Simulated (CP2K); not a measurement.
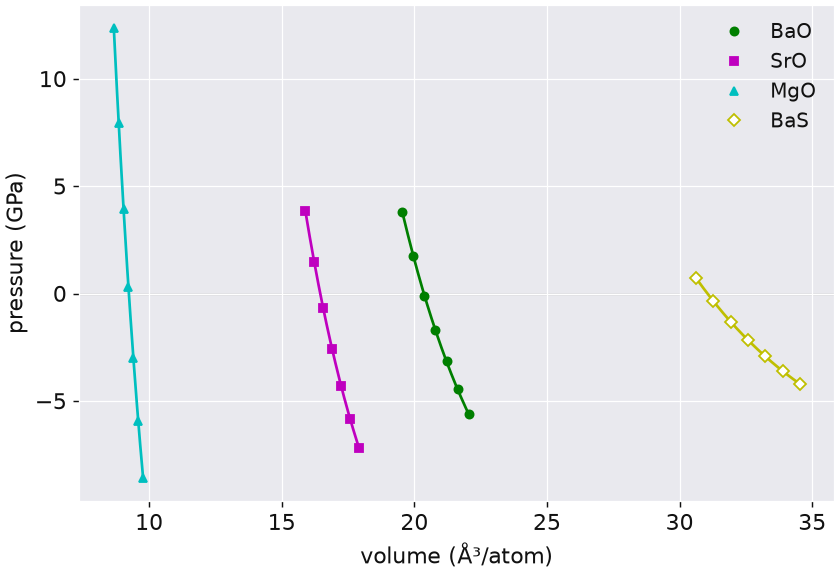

The figure shows the pressure against volume, with one curve for each compound, for BaO, BaS, MgO and SrO (all in space group Fm-3m (No. 225)).

How it was computed, with CP2K 2026.2: DFT in Gaussian orbitals with a plane-wave density, no spin polarisation; energies at scaled volumes of the given cell, shape and fractions fixed, counted from the fit's minimum, third-order Birch-Murnaghan fit. Level: LDA.

```csv
setting,value
occupations,Fermi–Dirac
potentials,GTH PADE with UZH TZVP basis
```

Settings that differ: BaO: density cutoff 8160 eV, k mesh 8×8×8, smearing width 0.05 eV; SrO: density cutoff 8160 eV, k mesh 9×9×9, smearing width 0.0259 eV; MgO: density cutoff 19000 eV, k mesh 11×11×11, smearing width 0.05 eV; BaS: density cutoff 6120 eV, k mesh 7×7×7, smearing width 0.05 eV.

Order the curves by fitted equilibrium volume, smallest first.

Answer. MgO 9.237, SrO 16.453, BaO 20.360, BaS 31.051 Å³/atom.

Order the curves by fitted bulk modulus, smallest first.

Answer. BaS 50.3, BaO 84.7, SrO 102.5, MgO 171.2 GPa.

The computed values:

BaO:
| volume (Å³/atom) | pressure (GPa) |
| --- | --- |
| 19.55 | 3.78 |
| 19.96 | 1.74 |
| 20.38 | −0.09 |
| 20.80 | −1.71 |
| 21.21 | −3.16 |
| 21.63 | −4.45 |
| 22.04 | −5.60 |

SrO:
| volume (Å³/atom) | pressure (GPa) |
| --- | --- |
| 15.89 | 3.87 |
| 16.23 | 1.47 |
| 16.56 | −0.68 |
| 16.90 | −2.59 |
| 17.24 | −4.30 |
| 17.58 | −5.83 |
| 17.92 | −7.19 |

MgO:
| volume (Å³/atom) | pressure (GPa) |
| --- | --- |
| 8.6681 | 12.39 |
| 8.8525 | 7.96 |
| 9.0370 | 3.94 |
| 9.2214 | 0.29 |
| 9.4058 | −2.98 |
| 9.5902 | −5.94 |
| 9.7747 | −8.60 |

BaS:
| volume (Å³/atom) | pressure (GPa) |
| --- | --- |
| 30.62 | 0.72 |
| 31.27 | −0.35 |
| 31.92 | −1.31 |
| 32.58 | −2.16 |
| 33.23 | −2.92 |
| 33.88 | −3.60 |
| 34.53 | −4.20 |

Cost: 4 timed runs behind this (LDA equation of state; inputs of 2 atoms) took 3.4 to 11 min of wall time each, on one thread of various Arm Neoverse and Intel Xeon processors. The hosts were shared with other jobs, which can slow a run.
